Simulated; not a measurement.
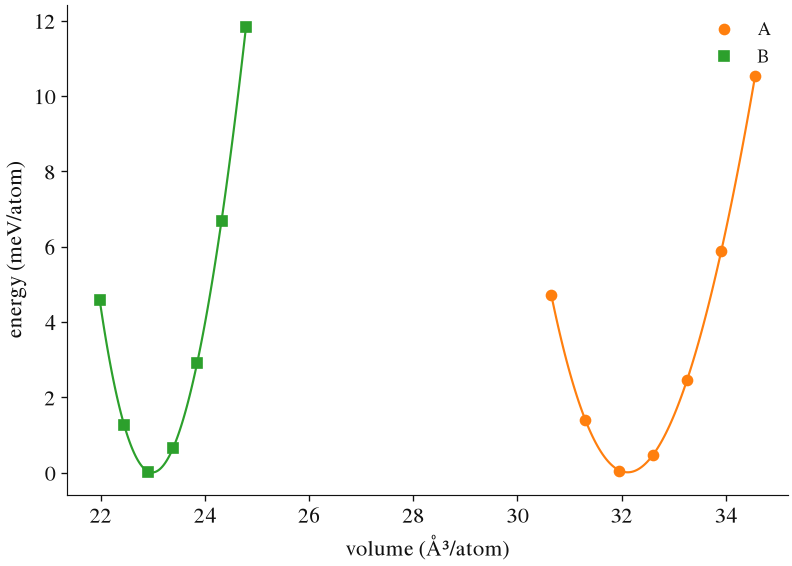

The figure compares two calculations of the energy against volume, each curve from its own zero. The first is for Na₂S, space group Fm-3m (No. 225).

The cell holds 3 atoms.

How it was computed, with an electronic-structure code: all-electron LAPW DFT, no spin polarisation; energies at scaled volumes of the given cell, shape and fractions fixed, counted from the fit's minimum, third-order Birch-Murnaghan fit. Level: r2SCAN.

- k mesh: 7×7×7
- occupations: Fermi–Dirac
- smearing width: 0.05 eV
- potentials: all electron LAPW, scalar relativistic
- program settings: basis error eV/atom 0.002

In the second, S is replaced by Te on all its sites, which gives Na₂Te in the same structure.

Q: Which of A and B is the second calculation, and what did the change do?

A: A. The equilibrium volume rises from 22.99 to 32.12 Å³/atom (+40 %) and the bulk modulus falls from 30.7 to 20.7 GPa (−33 %).

V0 and the bulk modulus come from third-order Birch–Murnaghan fits.

Of two timed runs behind this (r2SCAN equation of state; inputs of 3 atoms), the shorter took 15 s of wall time and the longer 30 s, on 2 threads of AMD EPYC 7R43 (Zen 3) or Intel Xeon Platinum 8259CL (Skylake/Cascade Lake). The hosts were shared, so the times are rough. The program was a development build.
